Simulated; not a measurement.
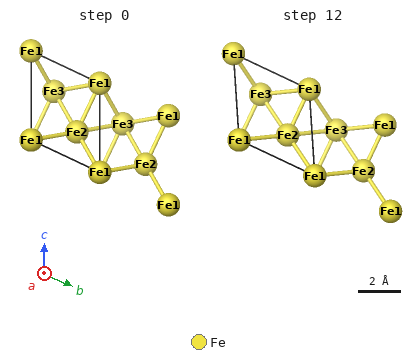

The structure of crystalline Fe (set up in Fm-3m) before (left) and after (right) a relaxation, at one scale.

The picture is a ball-and-stick view of the cell of the calculation, repeated 1 × 2 × 1 with one cell outlined, seen along the a axis.

Case: 3 of 3 Sr sites taken by Fe, cell and atoms relaxed.

Theory: DFT PBE, scalar-relativistic, plane waves, PAW. (plane-wave cutoff 420 eV; k-point mesh 14 × 14 × 14; occupations gaussian; smearing width 0.1 eV; collinear spin; cell and atoms relaxed; force threshold 0.015 eV/Å; at most 60 steps)

What changed between the two?

The run was cut off at its time limit before it had confirmed the relaxation, so the last structure need not be the relaxed one. The atoms keep their places relative to the cell (all moves are under 0.005 Å). Cell: a 2.574 → 2.422 Å (−5.9 %), b 3.640 → 4.013 Å (+10.2 %), c 4.458 → 4.320 Å (−3.1 %), α 114.1° → 117.7°, β 106.8° → 106.3°. Volume −2.5 %. Among the contacts that change: Fe1–Fe1 2.574 → 2.422 Å, Fe1–Fe2 2.574 → 2.637 Å. The space group (tolerance 0.01 Å) goes from Fm-3m (No. 225) to I4/mmm (No. 139). After 10 accepted moves (12 points after the start) the energy has fallen by 48.8 meV per atom. All forces vanish by symmetry, so only the cell relaxes. The pressure goes from −0.61 to 0.09 GPa. The line search rejected the trial step at point 4 of the run, counted from 0. The SCF was repeated once at an unchanged geometry on a basis and grid sized afresh for the cell, which shifted the energy by 1.8 meV per atom at most. The run took 8.1 min on 1 thread of Intel(R) Xeon(R) 6975P-C (Granite Rapids) (shared host), peak memory 1 GiB.
